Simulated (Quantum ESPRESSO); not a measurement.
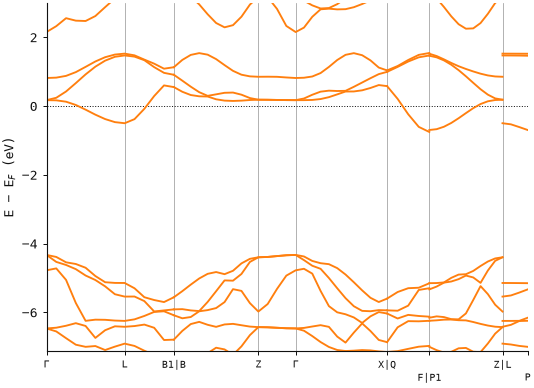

Band structure. Energies are counted from the Fermi level.

System: NaTiO2, space group R-3m, 4 atoms in the primitive cell.

```xyz
4
Lattice="1.5066 0.8698 5.3990 -1.5066 0.8698 5.3990 0.0000 -1.7397 5.3990" Properties=species:S:1:pos:R:3 pbc="T T T"
Ti    0.0000    0.0000    8.0986
Na    0.0000    0.0000    0.0000
O     0.0000    0.0000    3.8257
O     0.0000    0.0000   12.3714
```

Method: r2SCAN, SG15 PBE 1.2, no spin polarisation, no spin-orbit coupling, 6×6×6 k mesh, 1197 eV cutoff, Fermi-Dirac smearing of 0.05 eV (Quantum ESPRESSO).

Metal, semiconductor or insulator?

A metal: 1 band crosses the Fermi level along this path.

On which lines of the path do bands cross the Fermi level?

Bands cross the Fermi level on Γ–L, L–B1, Q–F and P1–Z, and not on B–Z, Z–Γ, Γ–X and L–P.

The k mesh is coarse (spacing up to 0.41 Å⁻¹), so the values aren't converged. The potentials were made for another functional. An odd number of electrons without spin polarisation forces a metal; a magnetic or distorted state may lie lower. Semilocal functionals often make such compounds metallic where correlation or magnetic order opens a gap, which also shifts bond lengths. The cell comes from a database of computed structures, and whether it is the stable form of this composition wasn't checked. Bands are joined in order of energy, so crossings between the computed points show as kinks or gaps. In reduced coordinates of the cell that was run, L is (0.5, 0, 0), B1 is (0.5, 0.184, −0.184), B is (0.816, 0.5, 0.184), Z is (0.5, 0.5, 0.5), X is (0.342, 0, −0.342), Q is (0.658, 0.342, 0), F is (0.5, 0.5, 0), P1 is (0.658, 0.658, 0.184) and P is (0.816, 0.342, 0.342).

The r2SCAN band structure behind this (4 atoms in its input) took 13 min of wall time on 2 MPI ranks of Arm Neoverse V2. The host was shared with other jobs, which can slow a run. Quantum ESPRESSO was version 7.5.
